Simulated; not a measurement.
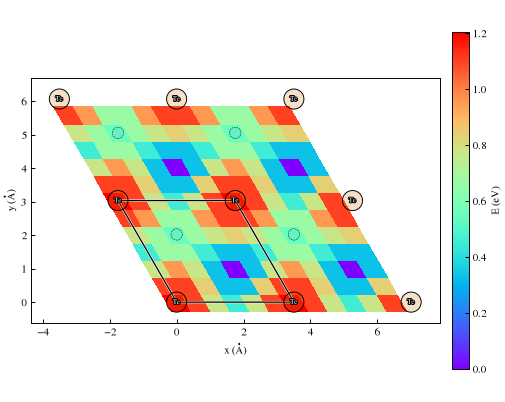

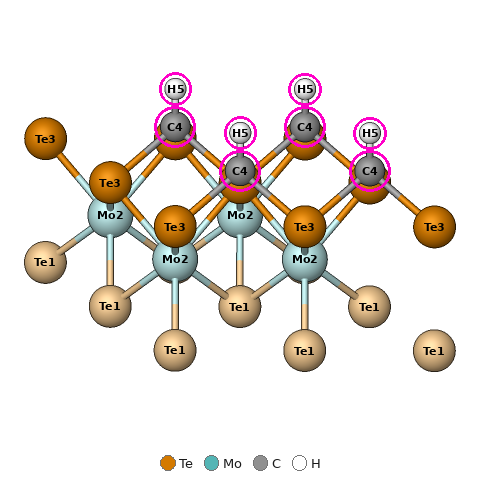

Energy landscape of CH on a two-dimensional sheet of Te₂Mo (1H type) (3 atoms of substrate and one adsorbate in a 1 × 1 cell). CH is moved over the surface cell; relaxed at each place: the height of the adsorbate's atoms; substrate rigid; the origin of the map has the adsorbate above Te3. Places are given modulo a cell vector. The map is drawn in real space over the plane of the surface. The grid has 6 × 6 points; 10 points were computed and 26 follow by symmetry. Energies: eV, counted from the lowest grid point. The magnetic moment jumps between some neighbouring points. With one adsorbate in each 1 × 1 cell, its nearest image is 3.5 Å away, so neighbouring adsorbates interact. Level of theory: DFT PBE+D3(BJ), scalar-relativistic, plane waves, PAW. Settings: cutoff 420 eV, k-mesh 9×9×1, gaussian smearing 0.05 eV, spin-polarised.

Drawn: one coloured cell a grid point, labelled circles for the atoms of the top layer and small ones for the second layer, the outline of one cell of the 2 × 2 shown. The second picture is the structure at the lowest point; rings mark the moved atoms.

Q: Describe this landscape.

A: The lowest grid point is at a threefold hollow, (4/6, 2/6) of the cell vectors. The highest grid point, the top site over a surface Te atom, (0/6, 0/6) of the cell vectors, lies 1.20 eV above the lowest.

The input of one point:

```yaml
crystal:
  lattice:
    - [3.5038814672, 0.0, 0.0]
    - [-1.7519407336, 3.0344503624, 0.0]
    - [0.0, 0.0, 20.2338598412]
  atoms:
    - { symbol: Te, position: [0.3333333333, 0.6666666667, 0.1976884307] }
    - { symbol: Mo, position: [0.6666666667, 0.3333333333, 0.2874849369] }
    - { symbol: Te, position: [0.3333333333, 0.6666666667, 0.3772814431] }
    - { symbol: C, position: [1.0, 1.0, 0.4030359697], spin: 1.0 }
    - { symbol: H, position: [1.0, 1.0, 0.4574002881] }
basis:
  ecutwfc: 420
kpoints:
  mp_grid: { grid: [9, 9, 1] }
hamiltonian:
  xc: pbe
  pseudopotentials: { kind: paw, paw: { folder: soft_1 } }
  dispersion: d3bj
scf:
  occupations: { method: gaussian, width: 0.05 }
output:
  forces: true
  eigenvalues: true
  populations: true
magnetization:
  spin_polarized: true
relax:
  adjacent_minimum: "off"
  f_tol: 0.025
  max_steps: 16
  constraints: [{ sites: [0, 1, 2] }, { sites: [3, 4], fix: xy }]
efield:
  axis: 3
  dipole_correction: true
  ramp_width: 0.04
```

Each point was launched as `dft run input.yaml --threads 1 --pin off --max-ram 3072MiB --backend cpu --events-out ev --progress --plain --runs-dir out`. Time for the 10 points that were run: 28 min on 1 thread of Arm Neoverse V2 (shared host).
